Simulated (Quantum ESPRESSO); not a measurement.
**CuCl2: 7 runs along one coordinate**

System: CuCl2 (P4/mmm, 3 atoms in the cell).
Method: Kohn-Sham DFT of a periodic cell, r2SCAN, SG15 PBE 1.2, no spin polarisation (Quantum ESPRESSO 7.5).

The 7 runs differ only in the geometry, by an even scaling of the cell at fixed fractional positions. The structure derives from a Materials Project entry.

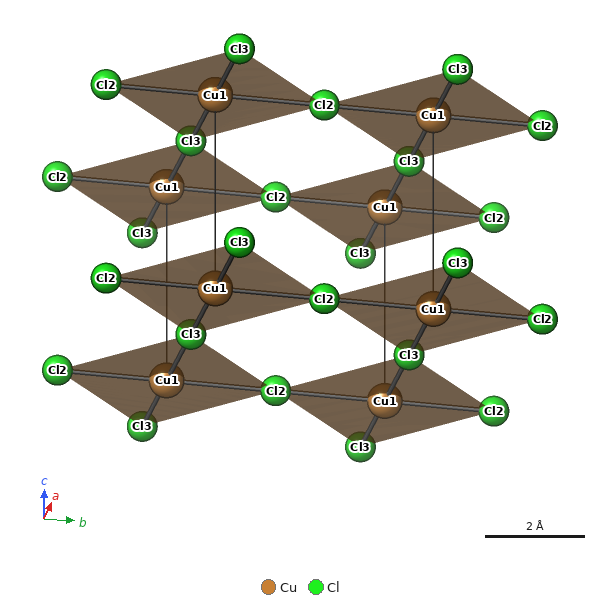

Figure 1. The structure of run 4 (polyhedral view of the cell of the calculation, seen at an oblique angle; polyhedra are completed across the faces of the cell; atoms are numbered from 1 in the order of the input). An atom can appear more than once, as a periodic image.

**Input of run 4**
```
&CONTROL
  calculation = 'scf'
  prefix = 'pwscf'
  outdir = './tmp'
  pseudo_dir = './pseudo'
  tstress = .true.
  disk_io = 'nowf'
/
&SYSTEM
  ibrav = 0
  nat = 3
  ntyp = 2
  ecutwfc = 88
  nbnd = 24
  input_dft = 'r2scan'
  occupations = 'smearing'
  smearing = 'fd'
  degauss = 0.00367493
  nosym = .true.
  nr1 = 60
  nr2 = 60
  nr3 = 60
/
&ELECTRONS
  conv_thr = 1d-08
  electron_maxstep = 120
  mixing_beta = 0.5
/
ATOMIC_SPECIES
Cu    63.5460 Cu_ONCV_PBE-1.2.upf
Cl    35.4500 Cl_ONCV_PBE-1.2.upf
CELL_PARAMETERS angstrom
   4.5206480000    0.0000000000    0.0000000000
   0.0000000000    4.5206480000    0.0000000000
   0.0000000000    0.0000000000    4.3177120000
ATOMIC_POSITIONS crystal
Cu     0.0000000000    0.0000000000    0.0000000000
Cl     0.0000000000    0.5000000000    0.0000000000
Cl     0.5000000000    0.0000000000    0.0000000000
K_POINTS automatic
3 3 3 0 0 0
```

Command:
```bash
OMP_NUM_THREADS=1 mpirun -n 2 pw.x -nk 2 -in pw.in > pw.out
```

Lattice vectors (Å) and fractional positions of run 4:
```
   4.520648    0.000000    0.000000
   0.000000    4.520648    0.000000
   0.000000    0.000000    4.317712
Cu  0.000000  0.000000  0.000000
Cl  0.000000  0.500000  0.000000
Cl  0.500000  0.000000  0.000000
```

Run 5 differs from it as follows:
```diff
-   4.5206480000    0.0000000000    0.0000000000
-   0.0000000000    4.5206480000    0.0000000000
-   0.0000000000    0.0000000000    4.3177120000
+   4.5505869387    0.0000000000    0.0000000000
+   0.0000000000    4.5505869387    0.0000000000
+   0.0000000000    0.0000000000    4.3463069525
```

**Results, with one run withheld**

| run | volume per atom (Å³) | free energy per atom, from the lowest run given (meV) | pressure (GPa) |
| --- | --- | --- | --- |
| 1 | 27.648 | 5.71 | 1.68 |
| 2 | 28.236 | 1.21 | 0.74 |
| 3 | 28.824 | 0.00 | −0.10 |
| 4 | 29.413 | 1.69 | −0.85 |
| 5 | 30.001 | ? | ? |
| 6 | 30.589 | 12.52 | −2.09 |
| 7 | 31.177 | 21.10 | −2.61 |

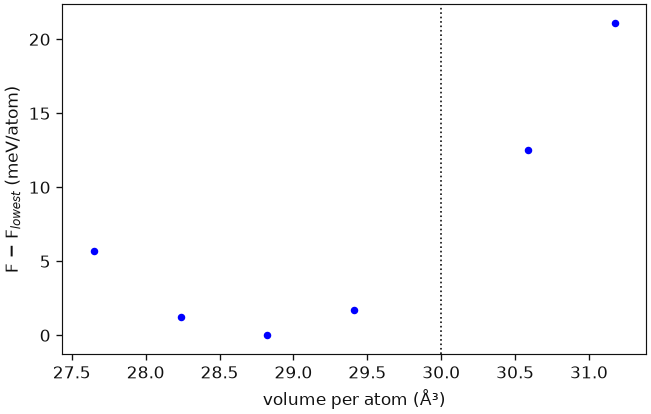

Figure 2. Free energy per atom of the runs given; the dotted line marks run 5.

Fit the runs given and predict run 5.

A cubic polynomial in V^(−2/3) (the Birch–Murnaghan form), fitted to the 6 runs given, misses them by under 0.01 meV per atom. With x = V^(−2/3) − 0.10529 Å⁻², it reads F = 1.0296 − 1701.4 x + 6.8662e+05 x² + 2.9283e+06 x³ (meV per atom). At run 5 it gives 5.96 meV per atom, and the run itself gives 5.96. The slope of the fit gives a pressure −dF/dV of −1.49 GPa there, and the run prints −1.51 GPa. The fit has its minimum at 28.765 Å³ per atom, where V d²F/dV² gives 39.2 GPa. Cell shape and fractional positions are held, so this is the stiffness under even scaling; the relaxed bulk modulus wasn't computed and can be far lower in a crystal of layers, chains or molecules like this one.

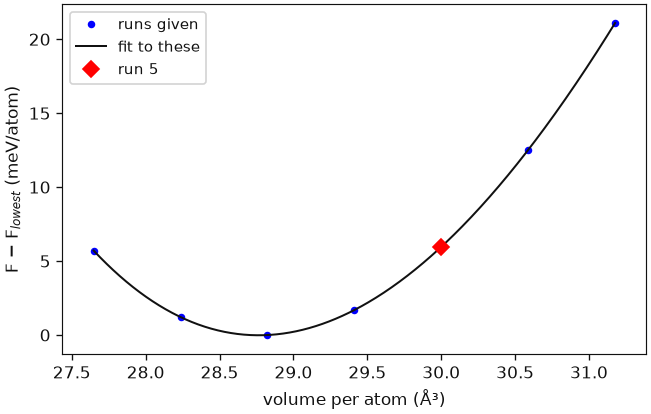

Figure 3. The fit and the withheld run.

**Some lines of the output (run 5)**
```
[...]
     total energy              =    -425.76190922 Ry
     total energy              =    -425.76212685 Ry
     total energy              =    -425.76219524 Ry
     total energy              =    -425.76220193 Ry
     total energy              =    -425.76220345 Ry
     total energy              =    -425.76220384 Ry
     total energy              =    -425.76220395 Ry
     total energy              =    -425.76220399 Ry
     total energy              =    -425.76220401 Ry
     the Fermi energy is     0.3661 ev
!    total energy              =    -425.76220401 Ry
     The total energy is F=E-TS. E is the sum of the following terms:
     Computing stress (Cartesian axis) and pressure
          total   stress  (Ry/bohr**3)                   (kbar)     P=      -15.07
```

Notes: Further notes kept with the run: potentials made for another functional; this file of Cl or I parts from the other sets. Points of doubt noted for this run: coarse mesh; potentials made for another functional; this file of cl or i parts from the other sets. The run has no spin polarisation, so a magnetic state may lie lower. The k-point mesh may be coarse for a cell of this size, so the results may not be converged.

Cost: 7 timed runs behind this (r2SCAN single point; inputs of 3 atoms) took 63 to 82 s of wall time each (median 69 s), on 2 MPI ranks of Intel Xeon 6975P-C (Granite Rapids). The hosts were shared with other jobs, which can slow a run.
